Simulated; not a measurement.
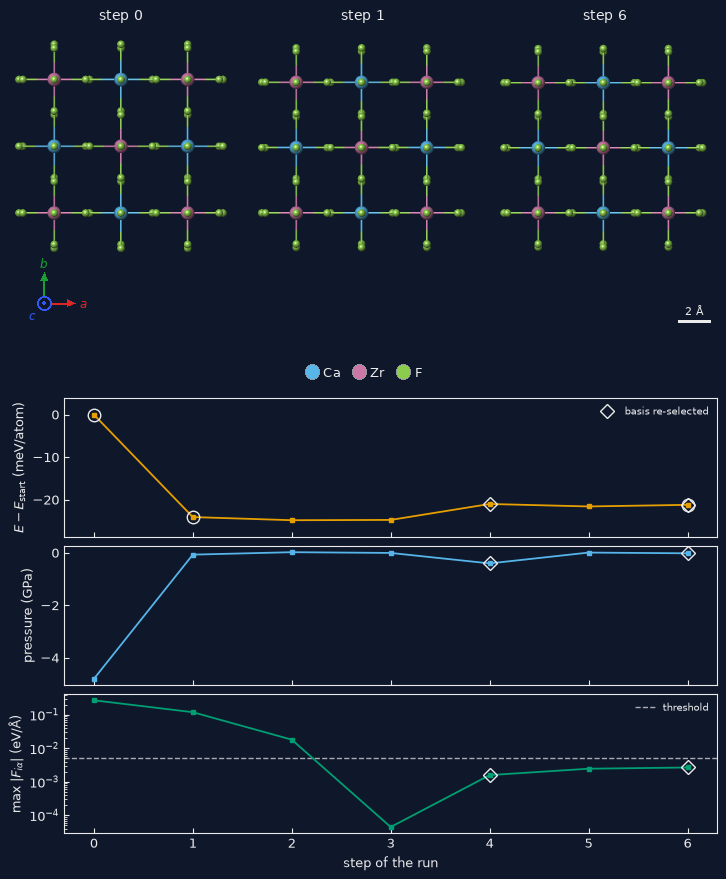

Frames of a relaxation of solid CaZrF₆ (built on the database structure type), marked on the history of the run. Style: ball-and-stick. Shown: the conventional cell (4 times the calculation's cell), along the c axis. Lengths and directions refer to the drawn axes.

Method: DFT, LDA, plane waves, PAW. Settings: plane-wave cutoff 420 eV; k-point mesh 6 × 6 × 6; occupations fermi dirac; smearing width 0.02 eV; no spin polarisation; cell and atoms relaxed; force threshold 0.005 eV/Å.

### What happens along the run?

The largest moves relative to the cell, 0.017 Å, are those of F atoms. Ca and Zr stay in place. The volume changes by −7.1 %, with a = b = c 8.606 → 8.396 Å (−2.4 %). Near-neighbour distances that change, for instance: Ca–F 2.276 → 2.204 Å, F–Zr 2.027 → 1.994 Å. The space group stays Fm-3m (No. 225). Over 4 accepted moves (6 points after the start) the energy falls by 21.2 meV per atom. Largest force component: 0.27 eV/Å at the start, 0.0027 eV/Å at the end. The pressure goes from −4.80 to −0.02 GPa. At 2 points the geometry stayed and the basis and grid were re-selected for the new cell (energy shift of 3.7 meV per atom at most each time). Energy changes below include the shifts from bases selected anew. From step 0 to 1: volume −6.2 %, energy −24.1 meV per atom. From step 1 to 6: volume −1.0 %, energy +2.9 meV per atom.

| step | E − E(0), meV/atom | largest force component, eV/Å | pressure, GPa | volume, Å³/atom | note |
| --- | --- | --- | --- | --- | --- |
| 0 | 0.00 | 0.2715 | -4.80 | 19.915 |  |
| 1 | -24.06 | 0.1199 | -0.07 | 18.691 |  |
| 2 | -24.80 | 0.0181 | 0.03 | 18.583 |  |
| 3 | -24.73 | 0.0000 | 0.00 | 18.600 |  |
| 4 | -20.98 | 0.0016 | -0.40 | 18.600 | same geometry, new basis |
| 5 | -21.57 | 0.0025 | 0.01 | 18.495 |  |
| 6 | -21.19 | 0.0027 | -0.02 | 18.495 | same geometry, new basis |

The LDA relaxation behind this (8 atoms in its input) took 4.8 s on 4 threads of Intel Xeon 6975P-C (Granite Rapids), with a peak memory of 0.59 GiB. Launch command: `dft run input.yaml --threads 4 --pin off --max-ram 7372MiB --backend cpu --events-out ev --progress --plain --runs-dir out`. The host was shared with other jobs. The program was a development build.
